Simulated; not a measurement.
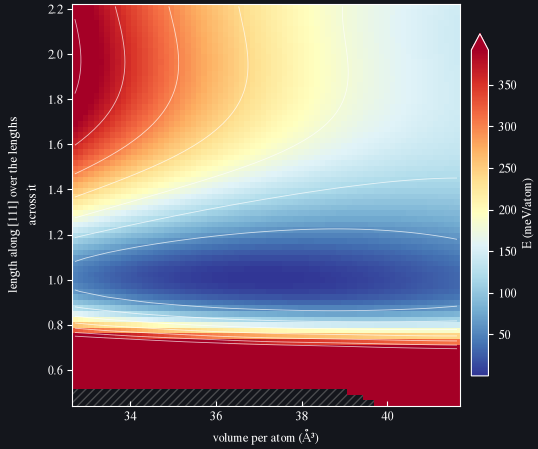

Energy landscape of BaHg (Pm-3m, No. 221; 2 atoms in the cell). The energy is mapped over volume and the cell's shape. Coordinates scanned: (1) volume per atom; (2) length along [111] over the lengths across it, relative to the cubic cell. Nothing is relaxed (symmetry fixes all fractional coordinates). The scan uses a 7 × 9 grid. At 5 points there is no value (left out of the scan, as a rule where atoms come close). Points are written as (first, second). Energies are in meV/atom, from the lowest grid point. These are results of DFT PBE, scalar-relativistic, plane waves, PAW, not measurements. Settings: cutoff 420 eV, k-mesh 12×12×12, methfessel-paxton smearing 0.05 eV, no spin polarisation.

The picture shows a smooth colour map with a few white contour lines, one colour for all values above the top of the scale, hatched blanks where no value was computed. Between grid points the surface is interpolated. 

Q: What does the map say about the system?

A: The lowest grid point is at (37.17 Å³, 1.000). No other kind of well shows on this grid. The highest grid point, (40.14 Å³, 0.452), lies 5037 meV/atom above the lowest.

Time for the 58 points that were run: 13 min on 1 thread of Arm Neoverse V2, on a shared host.
